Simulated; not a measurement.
# MoTe2: one change and its effect

System: MoTe2 (P-6m2, 3 atoms in the cell).
Method of the first run: DFT PBE+D3(BJ), scalar-relativistic, plane waves, PAW, no spin polarisation.

The structure derives from a Materials Project entry. Text and figures count atoms from 1; the logs count them from 0 in places.

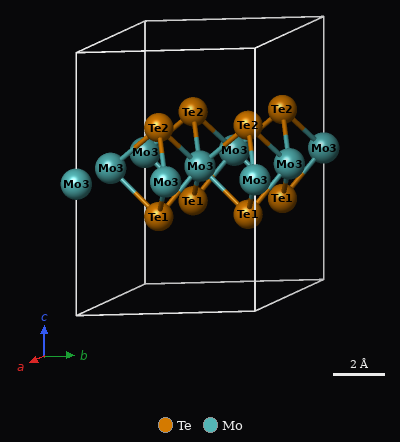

**Figure 1.** The input geometry (ball-and-stick view of the 2 × 2 repeat of the cell, with the vacuum cut short, seen slightly off an axis; atoms are numbered from 1 in the order of the input).

**Input file, the first run**
```yaml
crystal:
  lattice:
    - [3.560232814, 0.0, 0.0]
    - [-1.780116407, 3.0832520603, 0.0]
    - [0.0, 0.0, 17.52405782]
  atoms:
    - { symbol: Te, position: [0.3333333333, 0.6666666667, 0.89785545] }
    - { symbol: Te, position: [0.3333333333, 0.6666666667, 0.10214455] }
    - { symbol: Mo, position: [0.0, 0.0, 0.0] }
basis:
  ecutwfc: 420
kpoints:
  mp_grid: { grid: [9, 9, 2] }
hamiltonian:
  xc: pbe
  dispersion: d3bj
scf:
  occupations: { method: gaussian, width: 0.05 }
output:
  forces: true
  stress: true
  eigenvalues: true
```

Hardware: 1 thread of an x86-64 CPU, shared host.

**Output, shortened to warnings, some set-up lines, iterations and results (the first run)**
```
Basis set: ecut = 420 eV, 3701 PW (Γ), exchange–correlation on 48×48×240 points (8 copies of the dense FFT grid, shifted against one another)
Symmetry: 12 space group operations
k-points: 24 of 162 (time reversal used)
Initial density: superposition of atomic densities (neutral atoms: chi_scale 0, normalization atom), corrected by the library's trained network
[...]
SCF iter   1: F=—  HF=-18917.893367 eV  |F-HF|=—  |Δ(HF+E_count)|=         —  Δρ=3.00e-3  dr2=6.20e-3  ethr=1.77e-3  ⟨swp⟩=9.4  Hψ=3367  notcnv=0
SCF iter   2: F=—  HF=-18917.898314 eV  |F-HF|=—  |Δ(HF+E_count)|=   4.95e-3  Δρ=1.64e-3  dr2=1.99e-3  ethr=1.35e-5  ⟨swp⟩=3.2  Hψ=1607  notcnv=0  defer=23
SCF iter   3: F=—  HF=-18917.901177 eV  |F-HF|=—  |Δ(HF+E_count)|=   2.86e-3  Δρ=9.81e-4  dr2=4.84e-3  ethr=4.33e-6  ⟨swp⟩=2.0  Hψ=916  notcnv=0  recentre
SCF iter   4: F=—  HF=-18917.900785 eV  |F-HF|=—  |Δ(HF+E_count)|=   3.92e-4  Δρ=1.40e-4  dr2=5.57e-5  ethr=4.33e-6  ⟨swp⟩=2.0  Hψ=806  notcnv=0
SCF iter   5: F=—  HF=-18917.900848 eV  |F-HF|=—  |Δ(HF+E_count)|=   6.31e-5  Δρ=4.88e-5  dr2=4.86e-6  ethr=1.21e-7  ⟨swp⟩=2.0  Hψ=830  notcnv=0
SCF iter   6: F=—  HF=-18917.900853 eV  |F-HF|=—  |Δ(HF+E_count)|=   5.19e-6  Δρ=9.40e-6  dr2=3.09e-7  ethr=1.06e-8  ⟨swp⟩=2.0  Hψ=859  notcnv=0
SCF iter   7: F=-18917.900854 eV  HF=-18917.900854 eV  |F-HF|=8.36e-9  |Δ(HF+E_count)|=   1.68e-7  Δρ=2.30e-6  dr2=1.31e-8  ethr=2.17e-10  ⟨swp⟩=7.0  Hψ=2777  notcnv=0
SCF 1 converged in 7 iterations: F = -18917.900854 eV  dr2 = 1.31e-8
SCF converged after 7 iterations
Free energy (F): -18917.900854 eV
Harris-Foulkes:  -18917.900854 eV  (|F-HF|=8.36e-9)
Internal energy: -18917.900854 eV  (E = F + TS)
E sigma→0 (E₀):  -18917.900854 eV
Fermi energy:    2.319834 eV
--- Per-component energies (eV) ---
  E_band       = -1053.240665
  E_kinetic    = 803.271896
  E_local      = -27258.041490  (includes V_loc(G=0)·N_el)
  E_nonlocal   = -476.350373
  E_hartree    = 13610.288478
  E_xc         = -432.158793
  E_vxc        = -437.432479  (∫ρ·V_xc dr)
  E_paw        = -12526.974201  (= ΣΔE_a)
  E_vpaw       = -905.248149  (= ΣTr[D̂ρ^β])
  E_aug_tail   = -0.000315  (compensation charges beyond the density's cutoff)
  E_ewald      = 7363.238951
  E_disp       = -1.175007  (pairwise vdW)
  E_smearing   = -0.000000  (= −TS)
  E_closure    = -0.000000  (closes the sum)
  Σ components = -18917.900854   (vs F -18917.900854, Δ=0.00e0)
--- Forces (eV/Å), atoms counted from 1 ---
  atom   1  Te     0.00000000    -0.00000000    -0.08333070
  atom   2  Te     0.00000000    -0.00000000     0.08333070
  atom   3  Mo     0.00000000     0.00000000     0.00000000
  max |Σ_I F_I| component: 0.00e0 eV/Å
--- Stress (GPa, compression-positive) ---
       -0.838456       0.000000       0.000000
        0.000000      -0.838456       0.000000
        0.000000       0.000000       0.232907
  P = ⅓ Tr σ = -0.4813 GPa (-4.813 kbar)
```

The input of the second run differs as follows (lines with − go, lines with + come):
```diff
-  mp_grid: { grid: [9, 9, 2] }
+  mp_grid: { grid: [12, 12, 2] }
```

How does the second run compare with the first run?

The energy doesn't change within 0.01 meV per atom. The number of SCF iterations is the same. The irreducible k-points go from 24 to 38.

**Output, shortened to warnings, some set-up lines, iterations and results (the second run)**
```
Basis set: ecut = 420 eV, 3701 PW (Γ), exchange–correlation on 48×48×240 points (8 copies of the dense FFT grid, shifted against one another)
Symmetry: 12 space group operations
k-points: 38 of 288 (time reversal used)
Initial density: superposition of atomic densities (neutral atoms: chi_scale 0, normalization atom), corrected by the library's trained network
[...]
SCF iter   1: F=—  HF=-18917.893457 eV  |F-HF|=—  |Δ(HF+E_count)|=         —  Δρ=2.99e-3  dr2=6.21e-3  ethr=1.77e-3  ⟨swp⟩=9.4  Hψ=5316  notcnv=0
SCF iter   2: F=—  HF=-18917.898317 eV  |F-HF|=—  |Δ(HF+E_count)|=   4.86e-3  Δρ=1.64e-3  dr2=2.00e-3  ethr=1.35e-5  ⟨swp⟩=3.1  Hψ=2538  notcnv=0  defer=37
SCF iter   3: F=—  HF=-18917.901174 eV  |F-HF|=—  |Δ(HF+E_count)|=   2.86e-3  Δρ=9.81e-4  dr2=4.81e-3  ethr=4.34e-6  ⟨swp⟩=2.0  Hψ=1454  notcnv=0  recentre
SCF iter   4: F=—  HF=-18917.900792 eV  |F-HF|=—  |Δ(HF+E_count)|=   3.82e-4  Δρ=1.42e-4  dr2=5.95e-5  ethr=4.34e-6  ⟨swp⟩=2.0  Hψ=1284  notcnv=0
SCF iter   5: F=—  HF=-18917.900853 eV  |F-HF|=—  |Δ(HF+E_count)|=   6.08e-5  Δρ=4.91e-5  dr2=4.88e-6  ethr=1.29e-7  ⟨swp⟩=2.0  Hψ=1302  notcnv=0
SCF iter   6: F=—  HF=-18917.900858 eV  |F-HF|=—  |Δ(HF+E_count)|=   5.24e-6  Δρ=9.31e-6  dr2=3.01e-7  ethr=1.06e-8  ⟨swp⟩=2.0  Hψ=1364  notcnv=0
SCF iter   7: F=-18917.900858 eV  HF=-18917.900858 eV  |F-HF|=1.01e-8  |Δ(HF+E_count)|=   1.57e-7  Δρ=2.36e-6  dr2=1.41e-8  ethr=2.17e-10  ⟨swp⟩=7.0  Hψ=4361  notcnv=0
SCF 1 converged in 7 iterations: F = -18917.900858 eV  dr2 = 1.41e-8
SCF converged after 7 iterations
Free energy (F): -18917.900858 eV
Harris-Foulkes:  -18917.900858 eV  (|F-HF|=1.01e-8)
Internal energy: -18917.900858 eV  (E = F + TS)
E sigma→0 (E₀):  -18917.900858 eV
Fermi energy:    2.319788 eV
--- Per-component energies (eV) ---
  E_band       = -1053.238794
  E_kinetic    = 803.271691
  E_local      = -27258.044231  (includes V_loc(G=0)·N_el)
  E_nonlocal   = -476.350660
  E_hartree    = 13610.291678
  E_xc         = -432.158921
  E_vxc        = -437.432638  (∫ρ·V_xc dr)
  E_paw        = -12526.974046  (= ΣΔE_a)
  E_vpaw       = -905.247867  (= ΣTr[D̂ρ^β])
  E_aug_tail   = -0.000315  (compensation charges beyond the density's cutoff)
  E_ewald      = 7363.238951
  E_disp       = -1.175007  (pairwise vdW)
  E_smearing   = -0.000000  (= −TS)
  E_closure    = 0.000000  (closes the sum)
  Σ components = -18917.900858   (vs F -18917.900858, Δ=0.00e0)
--- Forces (eV/Å), atoms counted from 1 ---
  atom   1  Te     0.00000000    -0.00000000    -0.08309532
  atom   2  Te     0.00000000    -0.00000000     0.08309532
  atom   3  Mo     0.00000000     0.00000000     0.00000000
  max |Σ_I F_I| component: 0.00e0 eV/Å
--- Stress (GPa, compression-positive) ---
       -0.837781      -0.000000       0.000000
        0.000000      -0.837781       0.000000
        0.000000       0.000000       0.232207
  P = ⅓ Tr σ = -0.4811 GPa (-4.811 kbar)
```

**The two runs side by side**

| quantity | the first run | the second run |
| --- | --- | --- |
| outcome | converged | converged |
| free energy per atom (eV) | −6305.9670 | −6305.9670 |
| gap on the mesh (eV) | 1.05 | 1.05 |
| pressure (GPa) | −0.48 | −0.48 |
| largest force (eV/Å) | 0.083 | 0.083 |
| SCF iterations | 7 | 7 |
| irreducible k-points | 24 | 38 |
| plane waves at Γ | 3701 | 3701 |
| wall time (shared host) | 8.3 s | 13 s |
